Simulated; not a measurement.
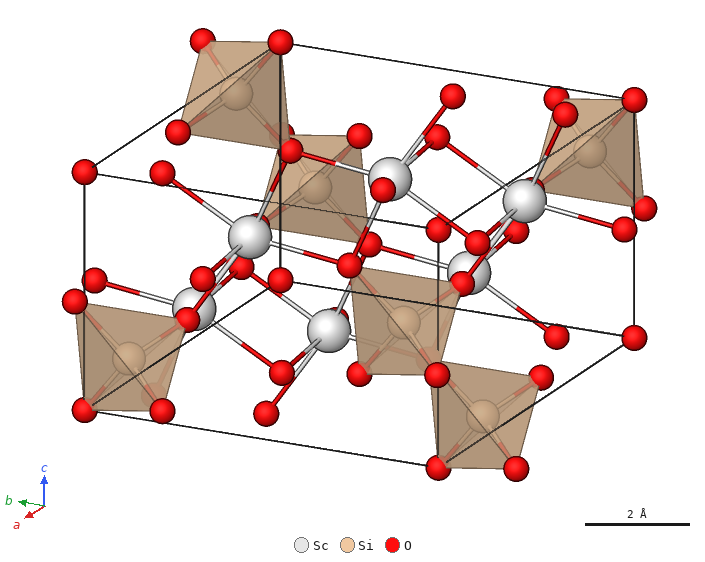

View from a general direction, drawn as a polyhedral model. The conventional unit cell is drawn as a box. Some neighbours outside the box are added.

Cell parameters: a = 6.479 Å, b = 8.489 Å, c = 4.696 Å, α = 90.00°, β = 102.67°, γ = 90.00°.

The composition is Sc₂Si₂O₇.

**What are the crystal system and the lattice centring?**

Base-centred monoclinic.

**Which atoms are bonded to Sc?**

Six O at about 2.1 to 2.2 Å.

**What is the coordination of Si?**

Four O in a tetrahedral arrangement at about 1.6 Å.

**How far does the bonding extend?**

The bonds build a three-dimensional framework.

**State the type of polyhedra and their mode of sharing.**

The polyhedra are SiO4 tetrahedra; they share corners.

Starting structure: a structure as deposited in the Crystallography Open Database. Earlier steps of the study may have refined or changed the cell and positions. It went into a calculation with the program.

Timing: the PBEsol phonon run behind this took 4.3 min of wall time on 4 threads of Arm Neoverse V1, with a peak memory of 1.7 GiB. The host was shared with other jobs. The program was a development build.
